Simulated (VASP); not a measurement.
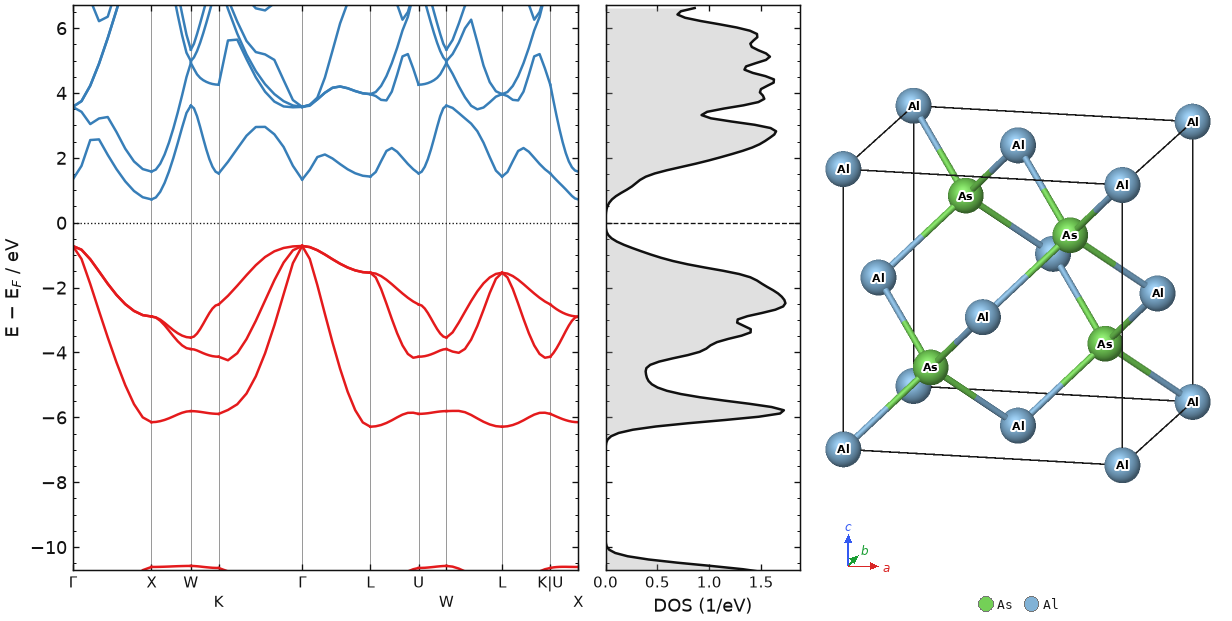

Band structure and density of states, beside the structure. Energies are counted from the Fermi level, put mid-gap where there is a gap. The DOS curve is built from the levels of the k mesh with Gaussians 0.55 eV wide, which also blur the band edges; ripples of that width can come from the mesh.

The VASP input:

POSCAR:
```
AlAs
1.0
    0.0000000000      2.8304000000      2.8304000000
    2.8304000000      0.0000000000      2.8304000000
    2.8304000000      2.8304000000      0.0000000000
As Al
1 1
Direct
    0.7500000000      0.7500000000      0.7500000000
    0.0000000000      0.0000000000      0.0000000000
```

INCAR.step1:
```
SYSTEM = AlAs
PREC     = Accurate       ! precision mode
ENCUT    = 450            ! plane-wave cutoff, eV
EDIFF    = 1E-6           ! SCF threshold, eV
ISMEAR   = 0              ! smearing method
SIGMA    = 0.02           ! smearing width, eV
LREAL    = .FALSE.        ! projectors in reciprocal space
LASPH    = .TRUE.         ! aspherical terms in the spheres
NELM     = 100            ! most SCF steps
ALGO     = Fast           ! electronic algorithm
ISIF     = 2              ! what is computed and relaxed
LWAVE    = .FALSE.        ! write WAVECAR
LCHARG   = .TRUE.         ! write CHGCAR
GGA      = PE             ! functional
NBANDS   = 11             ! bands
```

KPOINTS.step1:
```
regular mesh
0
G
  8 8 8
  0 0 0
```

INCAR.step2:
```
SYSTEM = AlAs
PREC     = Accurate       ! precision mode
ENCUT    = 450            ! plane-wave cutoff, eV
EDIFF    = 1E-6           ! SCF threshold, eV
ISMEAR   = 0              ! smearing method
SIGMA    = 0.05           ! smearing width, eV
LREAL    = .FALSE.        ! projectors in reciprocal space
LASPH    = .TRUE.         ! aspherical terms in the spheres
NELM     = 100            ! most SCF steps
ALGO     = Fast           ! electronic algorithm
ISIF     = 2              ! what is computed and relaxed
LWAVE    = .FALSE.        ! write WAVECAR
LCHARG   = .FALSE.        ! write CHGCAR
GGA      = PE             ! functional
NBANDS   = 11             ! bands
ICHARG   = 11             ! starting density
```

KPOINTS.step2:
```
path GXWKGLUWLK,UX
10
line-mode
reciprocal
 0.0000000000  0.0000000000  0.0000000000  G
 0.5000000000  0.0000000000  0.5000000000  X

 0.5000000000  0.0000000000  0.5000000000  X
 0.5000000000  0.2500000000  0.7500000000  W

 0.5000000000  0.2500000000  0.7500000000  W
 0.3750000000  0.3750000000  0.7500000000  K

 0.3750000000  0.3750000000  0.7500000000  K
 0.0000000000  0.0000000000  0.0000000000  G

 0.0000000000  0.0000000000  0.0000000000  G
 0.5000000000  0.5000000000  0.5000000000  L

 0.5000000000  0.5000000000  0.5000000000  L
 0.6250000000  0.2500000000  0.6250000000  U

 0.6250000000  0.2500000000  0.6250000000  U
 0.5000000000  0.2500000000  0.7500000000  W

 0.5000000000  0.2500000000  0.7500000000  W
 0.5000000000  0.5000000000  0.5000000000  L

 0.5000000000  0.5000000000  0.5000000000  L
 0.3750000000  0.3750000000  0.7500000000  K

 0.6250000000  0.2500000000  0.6250000000  U
 0.5000000000  0.0000000000  0.5000000000  X
```

System: zincblende AlAs, space group F-43m, 2 atoms in the primitive cell.

Method: PBE, VASP PAW PBE potentials, release 64 (As_GW, Al_GW), no spin polarisation, no spin-orbit coupling, 8×8×8 k mesh, 450 eV cutoff, Gaussian smearing of 0.02 eV (VASP).

> Metal, semiconductor or insulator, and what is the gap?

The bands leave a gap. The gap along this path is 1.44 eV and indirect, from the valence-band top at Γ to the conduction-band bottom at X; the smallest direct gap is 2.05 eV, at Γ.

> How much do the top valence band and the lowest conduction band disperse along the path?

The top valence band spans 2.8 eV and the lowest conduction band 2.9 eV.

> How many bands meet at the valence-band top?

Three bands meet at the valence-band top at Γ: it is triply degenerate (spin aside).

> What are the direct gaps at Γ, X and W?

The direct gaps are 2.05 eV at Γ, 3.61 eV at X and 7.15 eV at W.

Spin-orbit coupling is left out, which matters for As. LDA, GGA and most meta-GGA functionals understate gaps. The cell was derived from a database entry in an earlier step, so it needn't be the measured one.

Time and hardware: the PBE band structure behind this (2 atoms in its input) took 22 s on one MPI rank of Intel Xeon Platinum 8488C (Sapphire Rapids). The command was `mpirun -np 1 vasp_std > vasp.out`. The host was shared with other jobs.
